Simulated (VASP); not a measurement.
# Dielectric calculation of GaBO₃ (part 1 of 2)

The run: dielectric calculation of GaBO₃ (R-3c, 10 atoms in the cell). Method and program: Kohn-Sham DFT of a periodic cell, LDA, VASP PAW LDA potentials, recommended (VASP 6.6.1).

The structure derives from an entry of the Crystallography Open Database. The run did not end well. It belongs to a series of runs on one base structure; here: grid = ENCUT=520 k=8x8x8 EDIFF=1e-08 PREC=Accurate LREAL=False SIGMA=0.01.

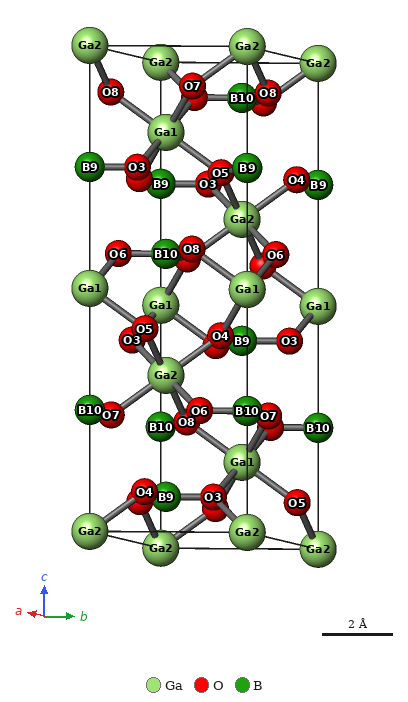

The structure as given in the input (ball-and-stick view of the cell 3 times as large as that of the calculation, set on its symmetry axes, seen at an oblique angle; atoms are numbered from 1 in the order of the input). Near neighbours in the crystal (not all of them lie inside the picture): Ga has 6 O at 1.99 Å; O has 1 B at 1.38 Å and 2 Ga at 1.99 Å; B has 3 O at 1.38 Å.

**INCAR**
```
SYSTEM = GaBO3
  PREC = Accurate
  ENCUT = 520
  EDIFF = 1E-8
  ISMEAR = 0
  SIGMA = 0.01
  LREAL = .FALSE.
  LASPH = .TRUE.
  NELM = 100
  ALGO = Normal
  ISIF = 2
  LWAVE = .FALSE.
  LCHARG = .FALSE.
  LEPSILON = .TRUE.
```

**KPOINTS**
```
Automatic mesh
0
G
  8 8 8
  0 0 0
```

**POSCAR**
```
GaBO3
1.0
    2.2829500000      1.3180617970      4.7254666667
   -2.2829500000      1.3180617970      4.7254666667
    0.0000000000     -2.6361235941      4.7254666667
Ga O B
2 6 2
Direct
    0.5000000000      0.5000000000      0.5000000000
    0.0000000000      0.0000000000      0.0000000000
    0.7500000000      0.0520100000      0.4479900000
    0.0520100000      0.4479900000      0.7500000000
    0.4479900000      0.7500000000      0.0520100000
    0.2500000000      0.9479900000      0.5520100000
    0.9479900000      0.5520100000      0.2500000000
    0.5520100000      0.2500000000      0.9479900000
    0.7500000000      0.7500000000      0.7500000000
    0.2500000000      0.2500000000      0.2500000000
```

Hardware: 1 thread of Intel Xeon (Sapphire Rapids), 176 GiB of memory available, shared host.

Launch command:
```bash
cat potpaw_LDA.64/Ga_d/POTCAR potpaw_LDA.64/O/POTCAR potpaw_LDA.64/B/POTCAR > POTCAR
mpirun -np 1 vasp_std > vasp.out
```

**OSZICAR**
```
N       E                     dE             d eps       ncg     rms          rms(c)
DAV:   1     0.807458408874E+03    0.80746E+03   -0.34094E+04  6152   0.272E+03
DAV:   2     0.401197595272E+02   -0.76734E+03   -0.73729E+03  6072   0.709E+02
DAV:   3    -0.805190035943E+02   -0.12064E+03   -0.11838E+03  5936   0.217E+02
DAV:   4    -0.867862395690E+02   -0.62672E+01   -0.62384E+01  6760   0.556E+01
DAV:   5    -0.869496830869E+02   -0.16344E+00   -0.16328E+00  6424   0.824E+00    0.168E+01
DAV:   6    -0.790573528309E+02    0.78923E+01   -0.29163E+01  8648   0.667E+01    0.538E+00
DAV:   7    -0.788698763439E+02    0.18748E+00   -0.19198E+00  6224   0.864E+00    0.330E+00
DAV:   8    -0.787644288741E+02    0.10545E+00   -0.42312E-01  6608   0.482E+00    0.648E-01
DAV:   9    -0.787613194646E+02    0.31094E-02   -0.20170E-01  7792   0.441E+00    0.636E-01
DAV:  10    -0.787532859546E+02    0.80335E-02   -0.41315E-02  7760   0.205E+00    0.707E-02
DAV:  11    -0.787534080631E+02   -0.12211E-03   -0.13876E-03  6224   0.247E-01    0.283E-02
DAV:  12    -0.787534082615E+02   -0.19845E-06   -0.69944E-05  7496   0.980E-02    0.111E-02
DAV:  13    -0.787534078760E+02    0.38555E-06   -0.76796E-06  6944   0.188E-02    0.343E-03
DAV:  14    -0.787534077665E+02    0.10948E-06   -0.67813E-07  6760   0.588E-03    0.105E-03
DAV:  15    -0.787534077610E+02    0.54906E-08   -0.22428E-07  7344   0.329E-03    0.697E-04
DAV:  16    -0.787534077551E+02    0.58999E-08   -0.38256E-08  5448   0.136E-03
   1 F= -.78753408E+02 E0= -.78753408E+02  d E =-.689927E-78
 Linear response reoptimize wavefunctions
DAV:   1    -0.787534077554E+02   -0.28376E-09   -0.21967E-09  4016   0.558E-04
DAV:   2    -0.787534077555E+02   -0.84583E-10   -0.60591E-10  3880   0.190E-04
 Linear response G [H, r] |phi>, progress :
  Direction:   1
       N       E                     dE             d eps       ncg     rms
RMM:   1    -0.204579095343E+03   -0.20458E+03    0.19258E+02  8245   0.298E+02
RMM:   2    -0.204811044876E+03   -0.23195E+00   -0.30250E+02 10112   0.679E+01
RMM:   3    -0.207118208223E+03   -0.23072E+01   -0.17453E+01 10685   0.185E+01
RMM:   4    -0.207269013866E+03   -0.15081E+00   -0.12449E+00 10719   0.472E+00
RMM:   5    -0.207283176732E+03   -0.14163E-01   -0.14090E-01 10849   0.153E+00
RMM:   6    -0.207285052075E+03   -0.18753E-02   -0.17914E-02 10755   0.504E-01
RMM:   7    -0.207285307090E+03   -0.25502E-03   -0.29384E-03 11058   0.185E-01
RMM:   8    -0.207285329261E+03   -0.22171E-04   -0.56662E-04 10982   0.710E-02
RMM:   9    -0.207285336466E+03   -0.72046E-05   -0.24557E-04 11211   0.299E-02
RMM:  10    -0.207285340047E+03   -0.35811E-05   -0.22383E-04 11180   0.161E-02
RMM:  11    -0.207285342650E+03   -0.26026E-05   -0.23427E-04 11252   0.114E-02
RMM:  12    -0.207285344352E+03   -0.17027E-05   -0.22936E-04 11002   0.979E-03
RMM:  13    -0.207285343125E+03    0.12272E-05   -0.26290E-04 10731   0.923E-03
RMM:  14    -0.207285342619E+03    0.50553E-06   -0.31350E-04 10424   0.904E-03
RMM:  15    -0.207285346562E+03   -0.39426E-05   -0.33218E-04 10268   0.896E-03
 Linear response G [H, r] |phi>, progress :
  Direction:   2
       N       E                     dE             d eps       ncg     rms
RMM:   1    -0.205233529718E+03   -0.20523E+03    0.19075E+02  8294   0.298E+02
RMM:   2    -0.205242847175E+03   -0.93175E-02   -0.33647E+02 10088   0.701E+01
RMM:   3    -0.207567876701E+03   -0.23250E+01   -0.18289E+01 10694   0.187E+01
RMM:   4    -0.207768545040E+03   -0.20067E+00   -0.13712E+00 10704   0.474E+00
RMM:   5    -0.207784178445E+03   -0.15633E-01   -0.15921E-01 10847   0.152E+00
RMM:   6    -0.207785876695E+03   -0.16983E-02   -0.20670E-02 10766   0.500E-01
RMM:   7    -0.207786142068E+03   -0.26537E-03   -0.34822E-03 11058   0.181E-01
RMM:   8    -0.207786174542E+03   -0.32474E-04   -0.81741E-04 10949   0.701E-02
RMM:   9    -0.207786181498E+03   -0.69557E-05   -0.45374E-04 11186   0.307E-02
RMM:  10    -0.207786183008E+03   -0.15100E-05   -0.39211E-04 11147   0.171E-02
RMM:  11    -0.207786182404E+03    0.60385E-06   -0.37421E-04 11250   0.124E-02
RMM:  12    -0.207786184871E+03   -0.24674E-05   -0.40075E-04 10984   0.108E-02
RMM:  13    -0.207786183767E+03    0.11042E-05   -0.35142E-04 10719   0.102E-02
RMM:  14    -0.207786184826E+03   -0.10588E-05   -0.40926E-04 10450   0.999E-03
RMM:  15    -0.207786182336E+03    0.24901E-05   -0.36347E-04 10252   0.991E-03
 Linear response G [H, r] |phi>, progress :
  Direction:   3
       N       E                     dE             d eps       ncg     rms
RMM:   1    -0.207927124797E+03   -0.20793E+03    0.88949E+01  8138   0.301E+02
RMM:   2    -0.205490793881E+03    0.24363E+01   -0.30459E+02  9801   0.687E+01
RMM:   3    -0.206938081357E+03   -0.14473E+01   -0.13152E+01 10498   0.178E+01
RMM:   4    -0.207063957020E+03   -0.12588E+00   -0.98013E-01 10594   0.419E+00
RMM:   5    -0.207075174726E+03   -0.11218E-01   -0.84686E-02 10760   0.122E+00
RMM:   6    -0.207076134048E+03   -0.95932E-03   -0.11084E-02 10629   0.379E-01
```

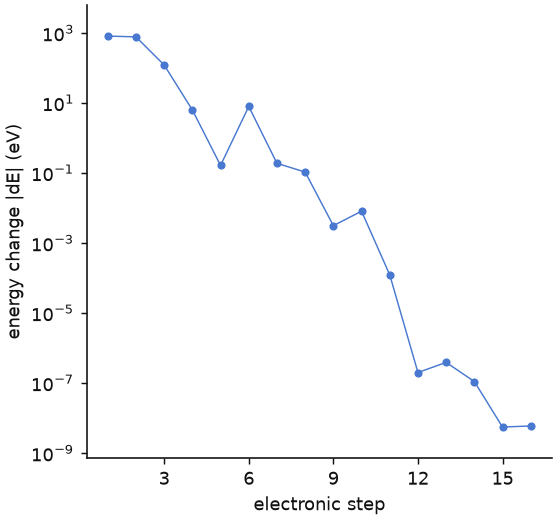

Convergence of the self-consistent field: energy change |dE| against the electronic step. It takes 16 electronic steps. The density is held fixed in the first few steps, and dE rises again when its update begins.

**Parts of OUTCAR**
```
SYSTEM = GaBO3
   PREC = Accurate
   ENCUT = 520
   EDIFF = 1E-8
   ISMEAR = 0
   LREAL = .FALSE.
   LASPH = .TRUE.
   NELM = 100
   ISIF = 2
   LEPSILON = .TRUE.

 Found     65 irreducible k-points:

 Following reciprocal coordinates:
            Coordinates               Weight
  0.000000  0.000000  0.000000      1.000000
  0.125000  0.000000  0.000000      6.000000
  0.250000  0.000000  0.000000      6.000000
  0.375000  0.000000  0.000000      6.000000
  0.500000  0.000000  0.000000      3.000000
  0.125000  0.125000  0.000000      6.000000
   k-points           NKPTS =     65   k-points in BZ     NKDIM =     65   number of bands    NBANDS=     40
   number of dos      NEDOS =    301   number of ions     NIONS =     10
   total plane-waves  NPLWV =  64000
   dimension x,y,z NGX =    40 NGY =   40 NGZ =   40
   dimension x,y,z NGXF=    80 NGYF=   80 NGZF=   80
   ions per type =               2   6   2
   NGX,Y,Z   is equivalent  to a cutoff of  12.29, 12.29, 12.29 a.u.
   NGXF,Y,Z  is equivalent  to a cutoff of  24.58, 24.58, 24.58 a.u.
 SYSTEM =  GaBO3
   PREC   = accura    normal or accurate (medium, high low for compatibility)
   ISTART =      0    job   : 0-new  1-cont  2-samecut
   ICHARG =      2    charge: 1-file 2-atom 10-const
   ISPIN  =      1    spin polarized calculation?
   LNONCOLLINEAR =      F non collinear calculations
   LSORBIT =      F    spin-orbit coupling
   LASPH  =      T    aspherical Exc in radial PAW
   ENCUT  =  520.0 eV  38.22 Ry    6.18 a.u.  10.06 10.06 10.06*2*pi/ulx,y,z
   NELM   =    100;   NELMIN=  2; NELMDL= -5     # of ELM steps
   EDIFF  = 0.1E-07   stopping-criterion for ELM
   LREAL  =      F    real-space projection
   EDIFFG = 0.1E-06   stopping-criterion for IOM
   NSW    =      0    number of steps for IOM
   IBRION =     -1    ionic relax: 0-MD 1-quasi-New 2-CG
   NFREE  =      0    steps in history (QN), initial steepest desc. (CG)
   ISIF   =      2    stress and relaxation
   ISYM   =      2    0-nonsym 1-usesym 2-fastsym
   POTIM  = 0.5000    time-step for ionic-motion
   TEBEG  =    0.0;   TEEND  =   0.0 temperature during run
   PSTRESS=    0.0 pullay stress
   NELECT =      68.0000    total number of electrons
   NUPDOWN=      -1.0000    fix difference up-down
   EMIN   =  10.00;   EMAX   =-10.00  energy-range for DOS
   EFERMI =   0.00;   METHOD = LEGACY
   ISMEAR =     0;   SIGMA  =   0.01  broadening in eV -4-tet -1-fermi 0-gaus
   EFERMI_NEDOS =   21; number of points for ismear=-14 and -15
   IALGO  =     38    algorithm
   IMIX   =      4    mixing-type and parameters
     AMIX     =   0.40;   BMIX     =  1.00
     AMIX_MAG =   1.60;   BMIX_MAG =  1.00
  volume/ion in A,a.u.               =       8.53        57.57
  Fermi-wavevector in a.u.,A,eV,Ry     =   1.517872  2.868362 31.346936  2.303935
  Thomas-Fermi vector in A             =   2.627069
   LORBIT       =      0    0 simple, 1 ext, 2 COOP (PROOUT), +10 PAW based schemes
   GGA     = CA    functional components
   LHFCALC =     F    Hartree Fock is set to
   AEXX    =    0.0000 exact exchange contribution
   IVDW    =     0    specifies the selected vdW correction
   LEPSILON=     T    determine dielectric tensor
   LRPA    =     F    only Hartree local field effects (RPA)
 non-spin polarized calculation
 Gauss-broadening in eV      SIGMA  =   0.01
  energy-cutoff  :      520.00
  volume of cell :       85.32
 maximum number of plane-waves:      2327
   NGX = 21   NGY = 21   NGZ = 21

--------------------------------------- Ionic step        1  -------------------------------------------

 number of electron      68.0000008 magnetization

 Free energy of the ion-electron system (eV)
  ---------------------------------------------------
  ext. energy  EPLUGINS =         0.00000000
  ---------------------------------------------------
  free energy    TOTEN  =       -78.75340776 eV

  energy without entropy =      -78.75340776  energy(sigma->0) =      -78.75340776

 E-fermi :   3.7474     XC(G=0): -12.3900     alpha+bet :-13.0575

 val. band max:        3.6172652403   @ k =   0.0000   0.0000   0.0000
 cond. band min:       7.9248276126   @ k =   0.0000   0.0000   0.0000
 fundamental gap:      4.3075623723
 Fermi energy:         3.7473613948
```

The VASP run behind this (10 atoms in its input) was stopped at its time limit after 18 min of wall time on one MPI rank of Intel Xeon Platinum 8488C (Sapphire Rapids). The machine was shared, so the time is rough.
